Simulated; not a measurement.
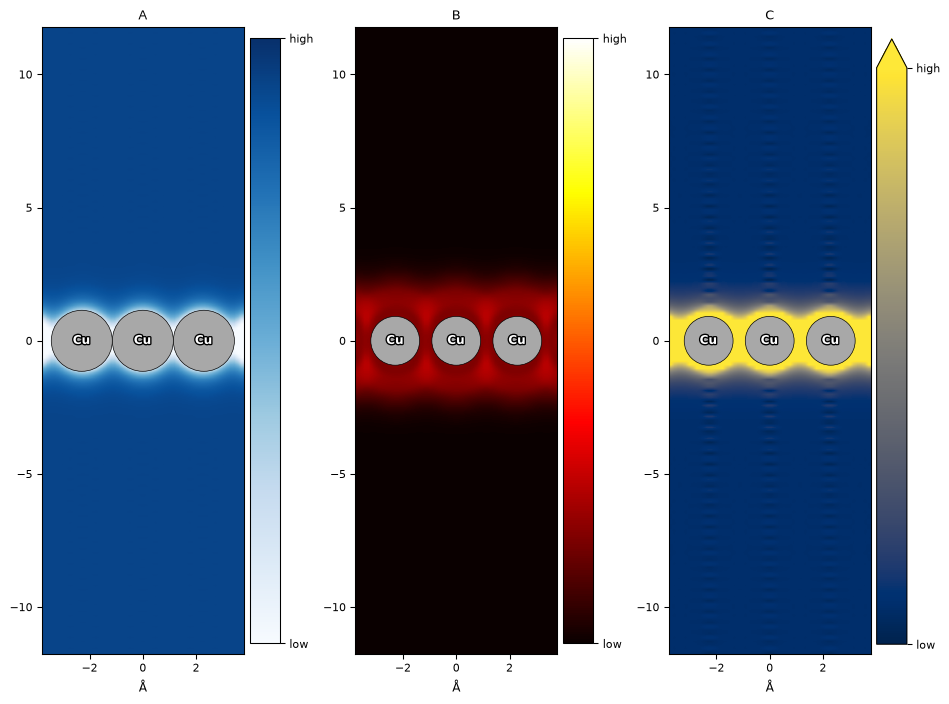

Cu: 3 fields on the (101̄) plane of the conventional cell, with unlabelled colour scales. Grey discs cover the atomic cores.

Space group P2/m; a cell that goes back to a database of computed crystals (as listed there, or changed since), not necessarily the ambient phase; computed without spin polarisation.

All numbers below come from DFT PBE+D3(BJ), scalar-relativistic, plane waves, PAW.

```xyz
1
Lattice="12.7313 0.0000 3.6239 0.0000 2.2923 0.0000 -5.7574 0.0000 18.1195" Properties=species:S:1:pos:R:3 pbc="T T T"
Cu   -2.8787    1.1461    9.0597
```

Match the panels to the quantities (electron localisation function, electrostatic potential energy of an electron and valence pseudo-density).

Panel A: electrostatic potential energy of an electron (low next to the atoms, rising into the space between them). Panel B: electron localisation function. Panel C: valence pseudo-density.

The PBE+D3(BJ) single point behind this took 63 s of wall time on 2 threads of AMD EPYC 7R43 (Zen 3), with a peak memory of 1.4 GiB. The host was shared, so the time is rough. The program was a development build.
